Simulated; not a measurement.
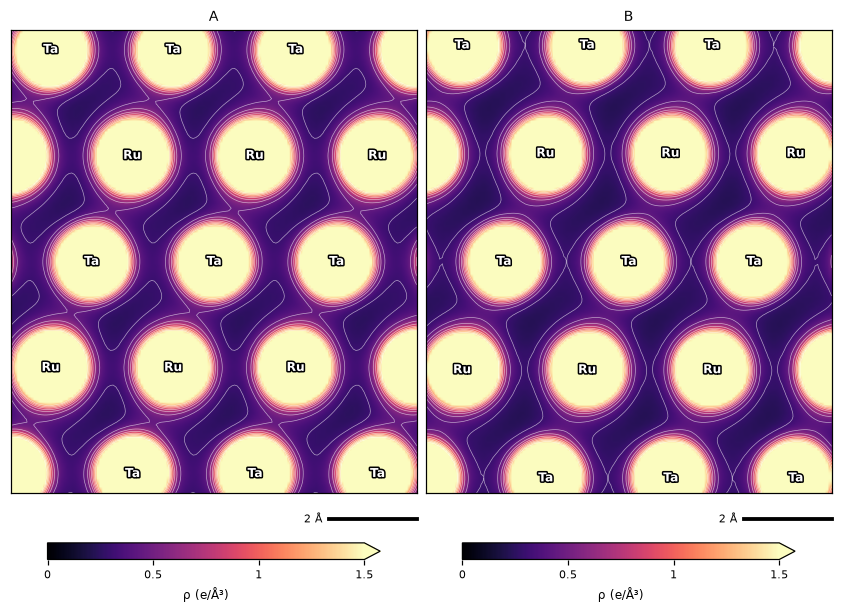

TaRu. The valence pseudo-density of two cells that differ in size, on the (101) plane of each (indices in the axes of the calculation cell), at one length scale and on one colour scale: B has 16.1 Å³ an atom and A 15.2.

These are results of Kohn-Sham DFT of a periodic cell, PBEsol, built-in PAW, not measurements.

Core electrons are frozen (PAW), and the valence fields are smoothed inside the atomic spheres.

> What does the compression do to the bonding and the properties?

From the larger cell to the smaller, the shortest Ru–Ru contact goes from 2.87 to 2.81 Å, and the density at its midpoint from 0.29 to 0.32 e/Å³; Ta–Ta goes from 2.87 to 2.81 Å, and the density at its midpoint from 0.3 to 0.33 e/Å³; Ta–Ru goes from 2.66 to 2.60 Å, and the density at its midpoint from 0.42 to 0.46 e/Å³; the pressure goes from −9 to 7 GPa.

Run times: of two timed runs behind this (PBEsol single point; inputs of 2 atoms), the shorter took 14 s of wall time and the longer 17 s, on 2 threads of Intel Xeon at 2.5 GHz (Skylake/Cascade Lake). The hosts were shared, and the program was a development build.
